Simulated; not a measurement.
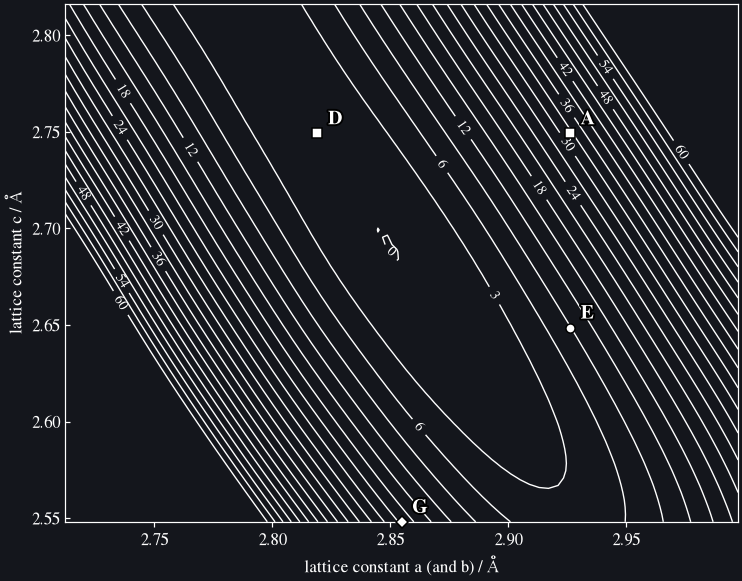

Cu (I4/mmm, No. 139; 1 atom in the cell). The energy is mapped over the lattice constants a and c of the conventional cell. First axis: lattice constant a (and b). Second axis: lattice constant c. Nothing is relaxed (symmetry fixes all fractional coordinates). Grid: 9 × 9 points. Points are written as (first, second). All energies are given in meV/atom relative to the lowest grid point. Level of theory: DFT LDA, scalar-relativistic, plane waves, PAW. Settings: cutoff 520 eV, k-mesh 22×22×22, gaussian smearing 0.15 eV, no spin polarisation.

The picture shows contour lines labelled in meV/atom (none above 60), lettered points. Between grid points the surface is interpolated.

Is D the lowest point of the computed grid?

No. D lies 0.45 meV/atom above the lowest grid point, which is at (2.855 Å, 2.682 Å).

Rank the lettered points by energy, lowest first.

D (0.45 meV/atom), E (9 meV/atom), G (20 meV/atom), A (32 meV/atom).

What kind of point is each of A, E: minimum, saddle, maximum or slope?

A: on a slope; E: on a slope. (In these two coordinates alone; a stationary point may lie a little off the grid point.)

PAW datasets: the set soft_1.

Run time: the run behind this took 4.6 min of wall time on one thread of AMD EPYC 9R45 (Zen 5). The command was `dft run input.yaml --threads 1 --pin off --max-ram 2048MiB --backend cpu --events-out ev --progress --plain --runs-dir out`. The host was shared, and the program was a development build.
